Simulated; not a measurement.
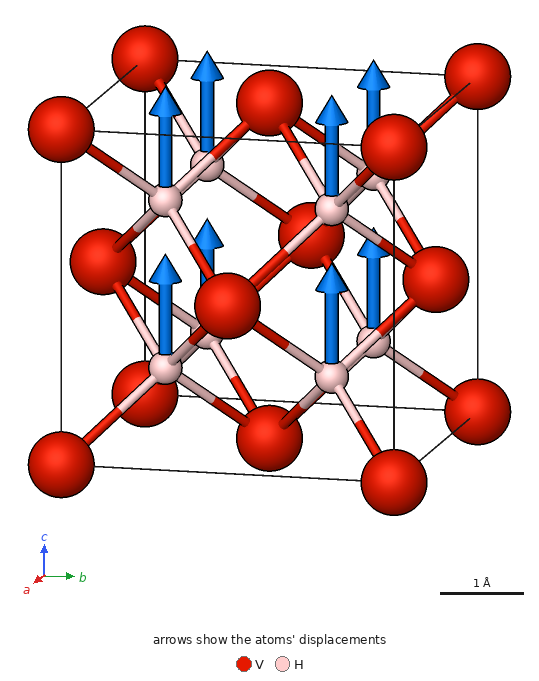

One vibrational mode of solid VH₂ at the zone centre. The blue arrows give the relative displacements of the atoms. A ball-and-stick model of the conventional cell (4 times the calculation's cell), seen slightly off an axis. Lengths and directions refer to the drawn axes.

All numbers below come from an electronic-structure code, DFT LDA, scalar-relativistic, plane waves, PAW.

Input file:
```yaml
crystal:
  lattice:
    - [0.0, 2.068703113, 2.068703113]
    - [2.068703113, 0.0, 2.068703113]
    - [2.068703113, 2.068703113, 0.0]
  atoms:
    - { symbol: V, position: [0.0, 0.0, 0.0] }
    - { symbol: H, position: [0.25, 0.25, 0.25] }
    - { symbol: H, position: [0.75, 0.75, 0.75] }
basis:
  ecutwfc: 420
kpoints:
  mp_grid: { grid: [18, 18, 18] }
hamiltonian:
  xc: lda
scf:
  occupations: { method: fermi_dirac, width: 0.15 }
output:
  eigenvalues: true
phonons:
  method: dfpt
  eigenvectors: true
```

Command:
```bash
dft run input.yaml --threads 1 --pin off --max-ram 3072MiB --backend cpu --events-out ev --progress --plain --runs-dir out
```

The frequencies depend somewhat on the k-mesh and the smearing.

**Describe the mode and give its frequency.**

This is the T₁u mode (triply degenerate; one member of the set is drawn) at 36.9 THz, the lowest optical level, infrared-active by symmetry. The V atoms hardly move; the H sublattice moves as a whole against them, along c; the kinetic energy is shared as H 96 %, V 4 %. In this calculation the crystal has no gap, so free carriers would screen its infrared response.

Timing: a run of the LDA phonon calculation behind this took 31 s on one thread of Arm Neoverse V1, with a peak memory of 0.59 GiB. The host was shared, and the program was a development build.
